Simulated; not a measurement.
System: Hf₂Si, space group I4/mcm (No. 140).

The given structure:
```
CELL_PARAMETERS angstrom
-3.25533 3.25533 2.57161
3.25533 -3.25533 2.57161
3.25533 3.25533 -2.57161
ATOMIC_POSITIONS crystal
Hf 0.84325 0.65675 0.50000
Hf 0.34325 0.84325 0.18651
Hf 0.15675 0.34325 0.50000
Hf 0.65675 0.15675 0.81349
Si 0.75000 0.75000 0.00000
Si 0.25000 0.25000 0.00000
```

Method: third-order Birch-Murnaghan fit to density functional energies at scaled volumes of the given relaxed cell, shape and atoms relaxed at each volume (as far as symmetry leaves them free); energies count from the fitted minimum; plane waves with PAW datasets, Γ-centred k mesh. Level: PBEsol, no spin polarisation.

- wave cutoff: 420 eV
- k mesh: 10×10×10
- occupations: Gaussian
- smearing width: 0.1 eV

Describe the result: the energy above the minimum and pressure against volume. The volume takes the values 17.078, 17.623, 18.168, 18.713, 19.258 Å³/atom.

A third-order Birch–Murnaghan fit gives V0 = 18.17 Å³/atom, B0 = 149 GPa and B′ = 3.8. The energy above the minimum is 33.5 meV/atom at volume 17.078 Å³/atom and 27.7 meV/atom at 19.258 Å³/atom; the lowest computed point is at volume 18.168 Å³/atom (0.0 meV/atom), and no other minimum shows. The pressure falls from 10.33 GPa at volume 17.078 Å³/atom to −7.75 GPa at 19.258 Å³/atom, and changes sign near 18.17 Å³/atom. The solid is metallic at every point.

| volume (Å³/atom) | energy above the minimum (meV/atom) | pressure (GPa) |
| --- | --- | --- |
| 17.078 | 33.5 | 10.33 |
| 17.623 | 8.0 | 4.80 |
| 18.168 | 0.0 | 0.00 |
| 18.713 | 7.3 | −4.15 |
| 19.258 | 27.7 | −7.75 |

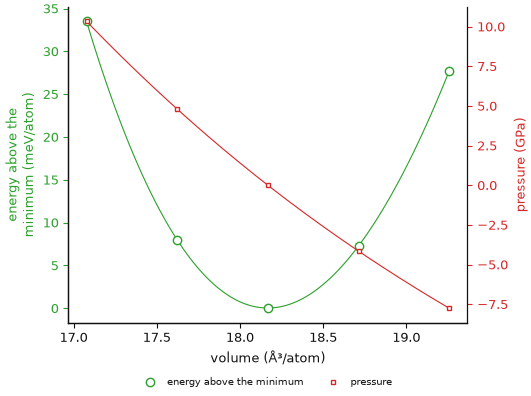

Wall times with 6 atoms in the input, where recorded: PBEsol fixed-volume relaxation (4 runs), 66 s to 2.2 min each on one thread of AMD EPYC 7B13 (Zen 3); PBEsol cell relaxation, 3.2 min on one thread of AMD EPYC 7R43 (Zen 3). Launch command: `dft run input.yaml --threads 1 --pin off --max-ram 2560MiB --backend cpu --events-out ev --progress --plain --runs-dir out`. This isn't a like-for-like benchmark. The hosts were shared with other jobs. The program was a development build.
